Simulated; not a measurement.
**Al₇Ga₈P₁₆: geometry relaxation (part 1 of 2)**

Al₇Ga₈P₁₆ (defect cell, 31 atoms in the cell), computed with DFT PBE, scalar-relativistic, plane waves, PAW, spin-polarised.

The structure derives from a Materials Project entry. It belongs to a series of runs on one base structure; here: Al vacancy (site c), charge +0, atoms relaxed at the host's cell.

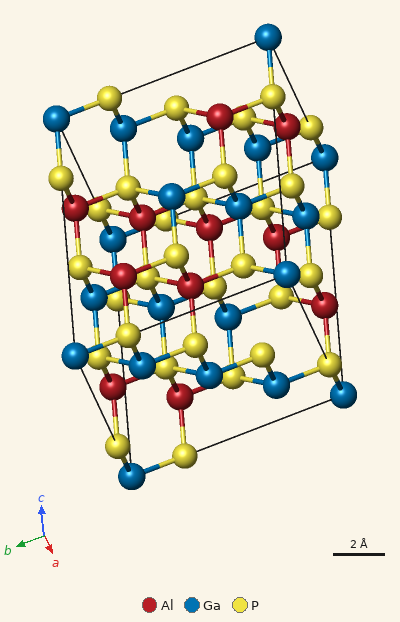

**Figure 1.** The input geometry (ball-and-stick view of the cell of the calculation, seen at an oblique angle). An atom can appear more than once, as a periodic image. Near neighbours in the periodic cell (some may lie outside the picture): Al has 4 P at 2.38 Å; Ga has 4 P at 2.39 Å; P has 1 Al at 2.38 Å and 2 Ga at 2.39 Å; P has 2 Al at 2.38 Å and 2 Ga at 2.39 Å.

## The input
```yaml
crystal:
  lattice:
    - [0.0, -7.7921502839, -5.5019999428]
    - [0.0, 7.7921502839, -5.5019999428]
    - [7.7921502839, 0.0, 5.5019999428]
  atoms:
    - { symbol: Al, position: [0.25, 0.5, 0.25] }
    - { symbol: Al, position: [0.75, 0.0, 0.25] }
    - { symbol: Al, position: [0.0, 0.75, 0.25] }
    - { symbol: Al, position: [0.25, 0.0, 0.75] }
    - { symbol: Al, position: [0.5, 0.75, 0.75] }
    - { symbol: Al, position: [0.0, 0.25, 0.75] }
    - { symbol: Al, position: [0.75, 0.5, 0.75] }
    - { symbol: Ga, position: [0.75, 0.25, 0.0] }
    - { symbol: Ga, position: [0.5, 0.5, 0.0] }
    - { symbol: Ga, position: [0.0, 0.0, 0.0] }
    - { symbol: Ga, position: [0.25, 0.75, 0.0] }
    - { symbol: Ga, position: [0.5, 0.0, 0.5] }
    - { symbol: Ga, position: [0.75, 0.75, 0.5] }
    - { symbol: Ga, position: [0.25, 0.25, 0.5] }
    - { symbol: Ga, position: [0.0, 0.5, 0.5] }
    - { symbol: P, position: [0.7494217228, 0.4994217228, 0.5], spin: 0.25 }
    - { symbol: P, position: [0.4994217228, 0.7494217228, 0.5] }
    - { symbol: P, position: [0.9994217228, 0.2494217228, 0.5] }
    - { symbol: P, position: [0.2494217228, 0.9994217228, 0.5] }
    - { symbol: P, position: [0.4994217228, 0.2494217228, 0.0], spin: 0.25 }
    - { symbol: P, position: [0.7494217228, 0.9994217228, 0.0] }
    - { symbol: P, position: [0.2494217228, 0.4994217228, 0.0] }
    - { symbol: P, position: [0.9994217228, 0.7494217228, 0.0] }
    - { symbol: P, position: [0.5005782772, 0.0005782772, 0.25], spin: 0.25 }
    - { symbol: P, position: [0.2505782772, 0.2505782772, 0.25], spin: 0.25 }
    - { symbol: P, position: [0.7505782772, 0.7505782772, 0.25] }
    - { symbol: P, position: [0.0005782772, 0.5005782772, 0.25] }
    - { symbol: P, position: [0.2505782772, 0.7505782772, 0.75] }
    - { symbol: P, position: [0.5005782772, 0.5005782772, 0.75] }
    - { symbol: P, position: [0.0005782772, 0.0005782772, 0.75] }
    - { symbol: P, position: [0.7505782772, 0.2505782772, 0.75] }
  host:
    lattice:
      - [3.896075142, 0.0, 0.0]
      - [0.0, 3.896075142, 0.0]
      - [0.0, 0.0, 5.5019999428]
    atoms:
      - { symbol: Al, position: [0.5, 0.5, 0.5] }
      - { symbol: Ga, position: [0.0, 0.0, 0.0] }
      - { symbol: P, position: [0.0, 0.5, 0.2511565544] }
      - { symbol: P, position: [0.5, 0.0, 0.7488434456] }
basis:
  ecutwfc: 420
  xc_grid: 2
kpoints:
  mp_grid: { grid: [1, 1, 1], shift: [0.0, 0.0, 0.0] }
hamiltonian:
  xc: pbe
scf:
  occupations: { method: gaussian, width: 0.01 }
output:
  forces: true
  stress: false
  eigenvalues: true
  populations: true
  charged_corrections:
    defect_position: [0.5, 0.25, 0.25]
    epsilon: [[11.5754, 0.0, 0.0], [0.0, 11.5754, 0.0], [0.0, 0.0, 11.6347]]
magnetization:
  spin_polarized: true
relax:
  adjacent_minimum: "off"
  f_tol: 0.025
  max_steps: 45
```

Run on 4 threads of AMD EPYC (Zen 3), 189 GiB of memory available, shared host.

Launched with:
```bash
dft run input.yaml --threads 4 --pin off --max-ram 10240MiB --backend cpu --events-out ev --progress --plain --runs-dir out
```

## Output
```
Engine: dft, x86_64-unknown-linux-gnu
Pseudopotentials: kind: paw
Pseudopotential: Al, paw, valence charge 3, recommended cutoff 420 eV (normal), Al.paw
Pseudopotential: Ga, paw, valence charge 13, recommended cutoff 420 eV (normal), Ga.paw
Pseudopotential: P, paw, valence charge 5, recommended cutoff 420 eV (normal), P.paw
Functional definition: PBE
  parameter kappa = 0.804
  parameter beta = 0.06672455060314922
  exchange = pbe_x(kappa = kappa, mu = beta*pi^2/3)
  correlation = pbe_c(beta = beta)
Crystal: 31 atoms, lattice volume = 668.137 Å³
Basis set: ecut = 420 eV, 13067 PW (Γ), exchange–correlation on 128×128×128 points (8 copies of the dense FFT grid, shifted against one another)
Bands: 134, of which v1, the nominal top of the filled ones, is band 103 counted from 1 (102 counted from 0)
Symmetry: 8 space group operations
Space group: I-42m (ITA 121), of the structure as read, at distance tolerance 8.7e-5 Å
Magnetic group: BNS 121.327 (UNI 987), of the structure as read, at distance tolerance 8.7e-5 Å
k-points: 1
Non-local potential: Al, projectors of the file, l = 0: 2, l = 1: 2, l = 2: 1
Non-local potential: Ga, projectors of the file, l = 0: 2, l = 1: 2, l = 2: 3, l = 3: 1
Non-local potential: P, projectors of the file, l = 0: 2, l = 1: 2, l = 2: 2
PAW form: soft (Blöchl's): semilocal exchange-correlation on the pseudo side does not see the compensation charge
PAW one-centre angular grid: Al, 110 points (default); XC on 64 Gauss nodes
PAW one-centre angular grid: Ga, 590 points (default); XC on 64 Gauss nodes
PAW one-centre angular grid: P, 110 points (default); XC on 64 Gauss nodes
Initial density: superposition of atomic densities (chi_scale 0.1, normalization cell)
Starting moments: Σ|m| = 1 μB on 4 of 31 sites
Initial wavefunctions: pseudopotential atomic-orbital guess
Functional: x = pbe(κ = 0.804, μ = 0.2195149727645171), c = pbe(β = 0.06672455060314922)
SCF iter   1: F=—  HF=-46131.563129 eV  |F-HF|=—  |Δ(HF+E_count)|=         —  Δρ=2.37e-2 (↑2.37e-2 ↓2.20e-2)  dr2=1.71e1  dr2_m=1.35e-1  M=3.000 μB ∫|m|=3.008 μB  β_m=1.00  ethr=3.10e-3  ⟨swp⟩=8.0  Hψ=1171  notcnv=0  defer=16
preconditioner: auto → Resta (q_TF=auto, 2.241 Å⁻¹)  ε∞=4.0  [insulator: Δε(μ)=0.118 eV  Ē_g=11.818 eV  σ=0.010 eV  W_gap=1.00  n_scr=134 (ndim 8)  ℏωp=20.6 eV  f_vac=0.000  D(μ)=0.00/eV (n_scr^D=0)  ε∞_Penn≈4.0]
spin=Collinear: Resta preconditioning applied to the charge; magnetization (m = ρ↑ − ρ↓) channel mixes plain (no charge-response kernel on spin).
SCF iter   2: F=—  HF=-46129.093284 eV  |F-HF|=—  |Δ(HF+E_count)|=    2.47e0  Δρ=1.63e-2 (↑1.63e-2 ↓1.60e-2)  dr2=7.92e0  dr2_m=8.66e-3  M=3.000 μB ∫|m|=3.116 μB  β_m=1.00  ethr=3.10e-3  ⟨swp⟩=3.0  Hψ=445  notcnv=0  defer=50
SCF iter   3: F=—  HF=-46127.339348 eV  |F-HF|=—  |Δ(HF+E_count)|=    1.75e0  Δρ=4.72e-3 (↑4.72e-3 ↓4.61e-3)  dr2=5.60e-1  dr2_m=6.83e-4  M=3.000 μB ∫|m|=3.152 μB  β_m=0.30  ethr=3.10e-3  ⟨swp⟩=3.0  Hψ=364  notcnv=0  defer=50
SCF iter   4: F=—  HF=-46127.306065 eV  |F-HF|=—  |Δ(HF+E_count)|=   3.33e-2  Δρ=2.05e-3 (↑2.05e-3 ↓2.01e-3)  dr2=1.09e-1  dr2_m=2.53e-4  M=3.000 μB ∫|m|=3.156 μB  β_m=1.00  ethr=2.73e-4  ⟨swp⟩=3.0  Hψ=528  notcnv=0  defer=50
SCF iter   5: F=—  HF=-46127.330865 eV  |F-HF|=—  |Δ(HF+E_count)|=   2.48e-2  Δρ=8.16e-4 (↑8.09e-4 ↓8.16e-4)  dr2=1.62e-2  dr2_m=1.25e-5  M=3.000 μB ∫|m|=3.169 μB  β_m=0.30  ethr=5.30e-5  ⟨swp⟩=3.0  Hψ=356  notcnv=0  defer=50
SCF iter   6: F=—  HF=-46127.341252 eV  |F-HF|=—  |Δ(HF+E_count)|=   1.04e-2  Δρ=4.42e-4 (↑4.42e-4 ↓4.37e-4)  dr2=4.97e-3  dr2_m=8.09e-6  M=3.000 μB ∫|m|=3.169 μB  β_m=1.00  ethr=7.91e-6  ⟨swp⟩=3.0  Hψ=446  notcnv=0  defer=50
SCF iter   7: F=—  HF=-46127.347414 eV  |F-HF|=—  |Δ(HF+E_count)|=   6.16e-3  Δρ=1.35e-4 (↑1.20e-4 ↓1.35e-4)  dr2=7.60e-4  dr2_m=4.34e-6  M=3.000 μB ∫|m|=3.171 μB  β_m=0.30  ethr=2.42e-6  ⟨swp⟩=2.0  Hψ=356  notcnv=0  defer=50
SCF iter   8: F=—  HF=-46127.347501 eV  |F-HF|=—  |Δ(HF+E_count)|=   8.68e-5  Δρ=7.31e-5 (↑7.15e-5 ↓7.31e-5)  dr2=1.51e-4  dr2_m=1.51e-6  M=3.000 μB ∫|m|=3.171 μB  β_m=0.30  ethr=3.71e-7  ⟨swp⟩=3.0  Hψ=478  notcnv=0  defer=50
SCF iter   9: F=—  HF=-46127.347519 eV  |F-HF|=—  |Δ(HF+E_count)|=   1.83e-5  Δρ=3.67e-5 (↑3.67e-5 ↓3.35e-5)  dr2=1.97e-5  dr2_m=7.05e-7  M=3.000 μB ∫|m|=3.172 μB  β_m=0.30  ethr=7.37e-8  ⟨swp⟩=2.0  Hψ=343  notcnv=0  defer=50
SCF iter  10: F=—  HF=-46127.347500 eV  |F-HF|=—  |Δ(HF+E_count)|=   1.91e-5  Δρ=1.26e-5 (↑1.26e-5 ↓1.14e-5)  dr2=2.25e-6  dr2_m=4.78e-7  M=3.000 μB ∫|m|=3.171 μB  β_m=0.30  ethr=7.62e-9  ⟨swp⟩=24.5  Hψ=1670  notcnv=0
Mixer restart at iter 10: flushing history
spin-set hold released at iteration 10 (site moments contracting): the magnetisation degrees of freedom join the quasi-Newton model from the next iteration; the mixer history was flushed
SCF iter  11: F=—  HF=-46127.347487 eV  |F-HF|=—  |Δ(HF+E_count)|=   1.28e-5  Δρ=1.00e-5 (↑9.40e-6 ↓1.00e-5)  dr2=9.86e-7  dr2_m=3.77e-7  M=3.000 μB ∫|m|=3.172 μB  β_m=0.64  ethr=1.10e-9  ⟨swp⟩=4.0  Hψ=613  notcnv=0
SCF iter  12: F=-46127.347477 eV  HF=-46127.347477 eV  |F-HF|=1.42e-7  |Δ(HF+E_count)|=   1.02e-5  Δρ=3.63e-6 (↑3.63e-6 ↓3.25e-6)  dr2=1.46e-7  dr2_m=4.85e-8  M=3.000 μB ∫|m|=3.172 μB  ethr=4.81e-10  ⟨swp⟩=7.0  Hψ=848  notcnv=0
SCF 1 converged in 12 iterations: F = -46127.347477 eV  dr2 = 1.46e-7
  greatest PAW one-centre occupation: 0.994 electrons in one spin orbital (limit 2), on the Ga atom at site 12 (counted from 0), in its partial waves of l = 2
relax step   1: F+E_penalty+E_count = -46127.34747694 eV  Δ(F+E_penalty+E_count) = +0.000e0 eV  max|allowed force component| = 1.924e-1 eV/Å  Δτ_max = 0.0000 Å  (12 SCF iters, dr2 threshold 1.56e-5 eV, accepted)
Initial density: handed on by an earlier stage of this run
Starting moments: Σ|m| = 1 μB on 4 of 31 sites; this step starts from the density that it was given
Initial wavefunctions: those handed on with the density
iter 1 solved again at ethr=1.34e-5 eV; its pass at ethr=3.10e-3 eV (dr2=2.75e-2 eV) is discarded
SCF iter   1: F=—  HF=-46127.412331 eV  |F-HF|=—  |Δ(HF+E_count)|=         —  Δρ=1.40e-3 (↑1.37e-3 ↓1.40e-3)  dr2=3.11e-2  dr2_m=2.53e-3  M=3.000 μB ∫|m|=3.163 μB  β_m=0.30  ethr=1.34e-5  ⟨swp⟩=3.0  Hψ=860  notcnv=0  defer=50
preconditioner: auto → Resta (q_TF=auto, 2.241 Å⁻¹)  ε∞=3.9  [insulator: Δε(μ)=0.404 eV  Ē_g=12.166 eV  σ=0.010 eV  W_gap=1.00  n_scr=134 (ndim 8)  ℏωp=20.6 eV  f_vac=0.000  D(μ)=0.00/eV (n_scr^D=0)  ε∞_Penn≈3.9]
spin=Collinear: Resta preconditioning applied to the charge; magnetization (m = ρ↑ − ρ↓) channel mixes plain (no charge-response kernel on spin).
SCF iter   2: F=—  HF=-46127.411876 eV  |F-HF|=—  |Δ(HF+E_count)|=   4.55e-4  Δρ=9.91e-4 (↑9.77e-4 ↓9.91e-4)  dr2=1.36e-2  dr2_m=1.36e-3  M=3.000 μB ∫|m|=3.163 μB  β_m=0.62  ethr=1.34e-5  ⟨swp⟩=2.0  Hψ=242  notcnv=0  defer=50
SCF iter   3: F=—  HF=-46127.413812 eV  |F-HF|=—  |Δ(HF+E_count)|=   1.94e-3  Δρ=1.87e-4 (↑1.64e-4 ↓1.87e-4)  dr2=4.73e-4  dr2_m=6.74e-5  M=3.000 μB ∫|m|=3.164 μB  β_m=0.70  ethr=6.63e-6  ⟨swp⟩=2.5  Hψ=346  notcnv=0  defer=50
SCF iter   4: F=—  HF=-46127.414321 eV  |F-HF|=—  |Δ(HF+E_count)|=   5.08e-4  Δρ=4.23e-5 (↑4.23e-5 ↓4.16e-5)  dr2=2.58e-5  dr2_m=5.11e-6  M=3.000 μB ∫|m|=3.164 μB  β_m=0.76  ethr=2.31e-7  ⟨swp⟩=3.0  Hψ=347  notcnv=0  defer=50
SCF iter   5: F=—  HF=-46127.414353 eV  |F-HF|=—  |Δ(HF+E_count)|=   3.25e-5  Δρ=1.57e-5 (↑1.19e-5 ↓1.57e-5)  dr2=4.26e-6  dr2_m=4.90e-7  M=3.000 μB ∫|m|=3.164 μB  β_m=0.88  ethr=1.26e-8  ⟨swp⟩=3.0  Hψ=383  notcnv=0  defer=50
SCF iter   6: F=-46127.414357 eV  HF=-46127.414357 eV  |F-HF|=7.58e-9  |Δ(HF+E_count)|=   4.23e-6  Δρ=2.77e-6 (↑2.77e-6 ↓1.94e-6)  dr2=2.67e-7  dr2_m=8.38e-9  M=3.000 μB ∫|m|=3.164 μB  ethr=1.13e-9  ⟨swp⟩=22.5  Hψ=1552  notcnv=0
SCF 2 converged in 6 iterations: F = -46127.414357 eV  dr2 = 2.67e-7
  greatest PAW one-centre occupation: 0.994 electrons in one spin orbital (limit 2), on the Ga atom at site 9 (counted from 0), in its partial waves of l = 2
relax step   2: F+E_penalty+E_count = -46127.41435731 eV  Δ(F+E_penalty+E_count) = -6.688e-2 eV  max|allowed force component| = 6.228e-2 eV/Å  Δτ_max = 0.0631 Å  (6 SCF iters, dr2 threshold 2.31e-6 eV, accepted)
SCF iter   1: F=—  HF=-46127.420972 eV  |F-HF|=—  |Δ(HF+E_count)|=         —  Δρ=6.08e-4 (↑5.96e-4 ↓6.08e-4)  dr2=5.84e-3  dr2_m=4.25e-4  M=3.000 μB ∫|m|=3.162 μB  β_m=0.30  ethr=2.85e-5  ⟨swp⟩=4.0  Hψ=525  notcnv=0  defer=50
preconditioner: auto → Resta (q_TF=auto, 2.241 Å⁻¹)  ε∞=3.9  [insulator: Δε(μ)=0.378 eV  Ē_g=12.151 eV  σ=0.010 eV  W_gap=1.00  n_scr=134 (ndim 8)  ℏωp=20.6 eV  f_vac=0.000  D(μ)=0.00/eV (n_scr^D=0)  ε∞_Penn≈3.9]
spin=Collinear: Resta preconditioning applied to the charge; magnetization (m = ρ↑ − ρ↓) channel mixes plain (no charge-response kernel on spin).
SCF iter   2: F=—  HF=-46127.420824 eV  |F-HF|=—  |Δ(HF+E_count)|=   1.48e-4  Δρ=4.28e-4 (↑4.24e-4 ↓4.28e-4)  dr2=2.61e-3  dr2_m=2.29e-4  M=3.000 μB ∫|m|=3.162 μB  β_m=0.62  ethr=2.85e-6  ⟨swp⟩=1.5  Hψ=340  notcnv=0  defer=50
SCF iter   3: F=—  HF=-46127.421103 eV  |F-HF|=—  |Δ(HF+E_count)|=   2.79e-4  Δρ=7.64e-5 (↑6.58e-5 ↓7.64e-5)  dr2=8.36e-5  dr2_m=1.06e-5  M=3.000 μB ∫|m|=3.162 μB  β_m=0.70  ethr=1.27e-6  ⟨swp⟩=2.0  Hψ=333  notcnv=0  defer=50
SCF iter   4: F=—  HF=-46127.421424 eV  |F-HF|=—  |Δ(HF+E_count)|=   3.20e-4  Δρ=1.87e-5 (↑1.87e-5 ↓1.80e-5)  dr2=6.05e-6  dr2_m=8.85e-7  M=3.000 μB ∫|m|=3.162 μB  β_m=0.77  ethr=4.08e-8  ⟨swp⟩=3.0  Hψ=350  notcnv=0  defer=50
SCF iter   5: F=—  HF=-46127.421429 eV  |F-HF|=—  |Δ(HF+E_count)|=   5.86e-6  Δρ=6.49e-6 (↑4.99e-6 ↓6.49e-6)  dr2=8.63e-7  dr2_m=8.26e-8  M=3.000 μB ∫|m|=3.162 μB  β_m=0.88  ethr=2.95e-9  ⟨swp⟩=3.0  Hψ=345  notcnv=0  defer=50
iter 6 did not close the SCF: its close was put off for a magnetic moment that had not settled (scf_convergence_deferred on its scf_iter line)
SCF iter   6: F=-46127.421430 eV  HF=-46127.421430 eV  |F-HF|=1.96e-8  |Δ(HF+E_count)|=   7.29e-7  Δρ=1.45e-6 (↑1.45e-6 ↓1.31e-6)  dr2=7.73e-8  dr2_m=3.13e-9  M=3.000 μB ∫|m|=3.162 μB  β_m=0.93  ethr=4.88e-11  ⟨swp⟩=18.5  Hψ=1615  notcnv=0
SCF iter   7: F=-46127.421430 eV  HF=-46127.421430 eV  |F-HF|=6.04e-10  |Δ(HF+E_count)|=   5.71e-8  Δρ=4.02e-7 (↑4.02e-7 ↓3.59e-7)  dr2=8.96e-9  dr2_m=7.97e-11  M=3.000 μB ∫|m|=3.162 μB  ethr=3.77e-11  ⟨swp⟩=2.0  Hψ=824  notcnv=0
SCF 3 converged in 7 iterations: F = -46127.421430 eV  dr2 = 8.96e-9
  greatest PAW one-centre occupation: 0.994 electrons in one spin orbital (limit 2), on the Ga atom at site 11 (counted from 0), in its partial waves of l = 2
relax step   3: F+E_penalty+E_count = -46127.42143023 eV  Δ(F+E_penalty+E_count) = -7.073e-3 eV  max|allowed force component| = 1.463e-2 eV/Å  Δτ_max = 0.0277 Å  (7 SCF iters, accepted)
```

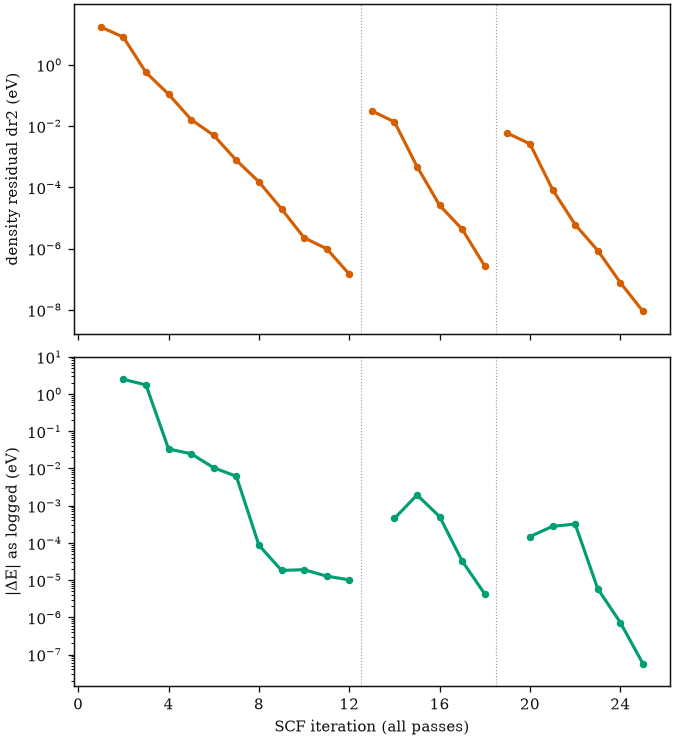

**Figure 2.** Convergence of the self-consistent field: density residual dr2 and size of the energy change against the SCF iteration. The dotted lines part the SCF passes of the relaxation: geometry steps, rejected trials and re-solves on a re-selected basis. The passes take 12, 6 and 7 iterations.

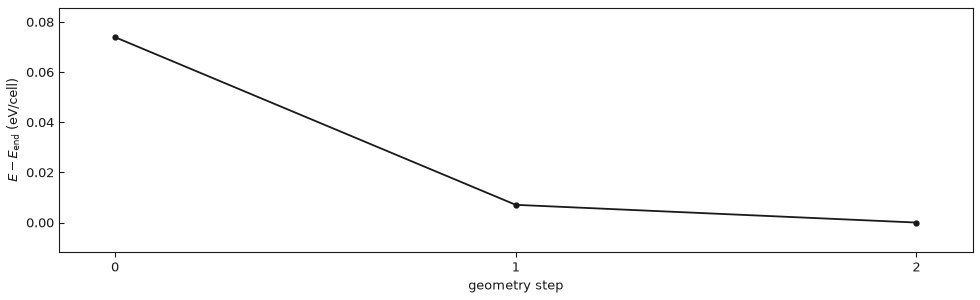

**Figure 3.** Progress of the relaxation, step by step (the first geometry is step 0 here and step 1 in the log).

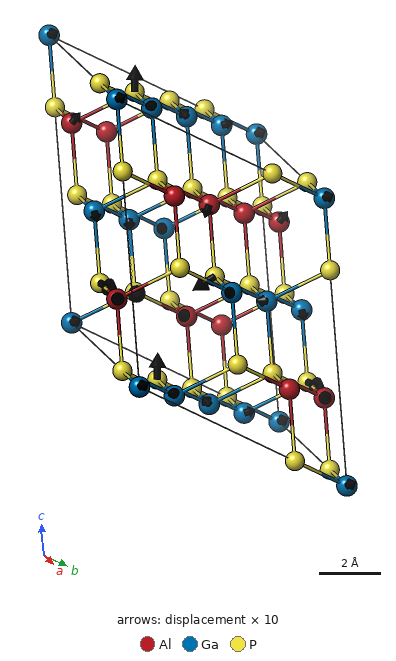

**Figure 4.** The starting structure with the displacements as black arrows, magnified 10 times (ball-and-stick view of the cell of the calculation, seen slightly off an axis). The largest moves, 0.091 Å, are those of P16, P20, P24 and P25. Largest moves by element: P 0.091 Å, Al 0.047 Å, Ga 0.040 Å. The lattice vectors keep their values. Among the contacts that change: Ga10–P21 2.388 → 2.420 Å, Al1–P27 2.381 → 2.402 Å, Al3–P19 2.381 → 2.393 Å, Ga10–P25 2.388 → 2.378 Å. Among the angles that change: P16–Ga13–P30 109.6° → 111.8°, P24–Al2–P26 109.8° → 111.9°. The energy falls by 74.0 meV per cell of the calculation in 2 geometry steps. The largest force component goes from 0.19 to 0.015 eV/Å. (Atoms are counted from 1 in the order of the input.)

```
SCF converged after 7 iterations
Magnetization: 3.0000 μB (104.0000 up, 101.0000 down)
Absolute magnetization: 3.1667 μB (∫|ρ↑−ρ↓|, with the PAW one-centre terms)
Spin contamination: 0.0100 ħ² per cell (⟨S²⟩ above its minimum at these occupations)
Per-site moments (μB) at R_I (Å): [(0.005557561657298814, 0.9809100445275453), (0.005557561657298824, 0.9809100445275453), (0.008520609126583681, 0.9869807655693691), (0.0055575616572988385, 0.9809100445275453), (0.004993379146383112, 0.9851554644609488), (0.00499337914638307, 0.9851554644609488), (0.005557561657298882, 0.9809100445275453), (0.00443125038225711, 0.9808997441689681), (0.00443125038225714, 0.9808997441689681), (0.004431250382257394, 0.9808997441689679), (0.00443125038225702, 0.9808997441689679), (0.0044312503822574335, 0.9808997441689676), (0.004431250382257014, 0.9808997441689673), (0.0044312503822572765, 0.9808997441689676), (0.004431250382257149, 0.9808997441689676), (0.26751309617099345, 0.9808997441689673), (0.045327690886360045, 0.9813236175803244), (0.04532769088635994, 0.9813236175803244), (0.043223606147431766, 0.9869807655693696), (0.2675130961709934, 0.9808997441689681), (0.04532769088635998, 0.981323617580324), (0.04532769088635991, 0.981323617580324), (0.04322360614743187, 0.9869807655693699), (0.2675130961709932, 0.9808997441689676), (0.2675130961709932, 0.9808997441689676), (0.043223606147431745, 0.9869807655693696), (0.04322360614743156, 0.9869807655693691), (0.04532769088636002, 0.9813236175803246), (0.045327690886359975, 0.9813236175803247), (0.04532769088635997, 0.9813236175803242), (0.045327690886359934, 0.9813236175803247)]
Free energy (F): -46127.421430 eV
Harris-Foulkes:  -46127.421430 eV  (|F-HF|=6.04e-10)
Internal energy: -46127.421430 eV  (E = F + TS)
E sigma→0 (E₀):  -46127.421430 eV
Fermi energy:    5.827498 eV
--- Per-component energies (eV) ---
  E_band       = -600.863415
  E_kinetic    = 2200.755240
  E_local      = -20940.442630  (includes V_loc(G=0)·N_el)
  E_nonlocal   = 4015.818450
  E_hartree    = 9598.426844
  E_xc         = -1807.169439
  E_vxc        = -1628.346966  (∫ρ·V_xc dr)
  E_paw        = -28297.681534  (= ΣΔE_a)
  E_vpaw       = -3445.501498  (= ΣTr[D̂ρ^β])
  E_aug_tail   = -0.000806  (compensation charges beyond the density's cutoff)
  E_ewald      = -10897.127555
  E_smearing   = -0.000000  (= −TS)
  E_closure    = 0.000000  (closes the sum)
  Σ components = -46127.421430   (vs F -46127.421430, Δ=0.00e0)
```

Time and hardware: the PBE relaxation behind this (31 atoms in its input) took 97 s of wall time on 4 threads of AMD EPYC (Zen 3). The machine was shared with other jobs. The program was a development build.
